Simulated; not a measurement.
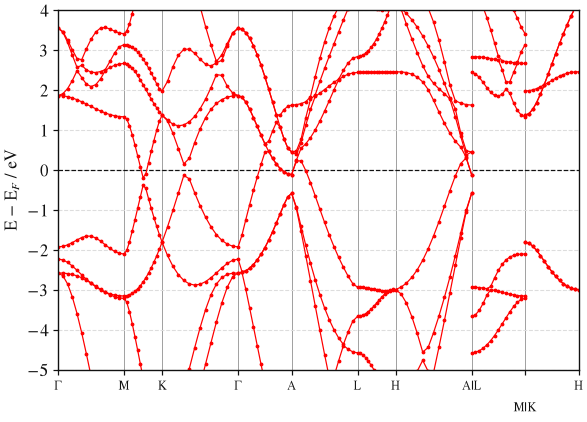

Band structure of AlB2-type TiB₂, space group P6/mmm (No. 191), 3 atoms in the cell (a = 3.029 Å, c = 3.228 Å (hexagonal axes)). Computed with an electronic-structure code: BLYP, built-in PAW, no spin polarisation, no spin-orbit coupling, 10×10×8 k mesh, 420 eV cutoff, Fermi-Dirac smearing of 0.05 eV. Energies are counted from the Fermi level.

A metal: bands cross the Fermi level along this path. At A the nearest levels lie 0.11 eV below and 0.45 eV above the Fermi level.

The PAW data sets were made with another functional. The k mesh is thin for a metal, so its Fermi level is uncertain. The cell is at 7 GPa in this functional. Bands are joined in order of energy, so crossings between the computed points show as kinks or gaps.

The BLYP band structure behind this (3 atoms in its input) needed 1.1 s (wall time) on 2 threads of Intel Xeon Platinum 8375C (Ice Lake), with a peak memory of 0.38 GiB. The host was shared with other jobs. The program was a development build.
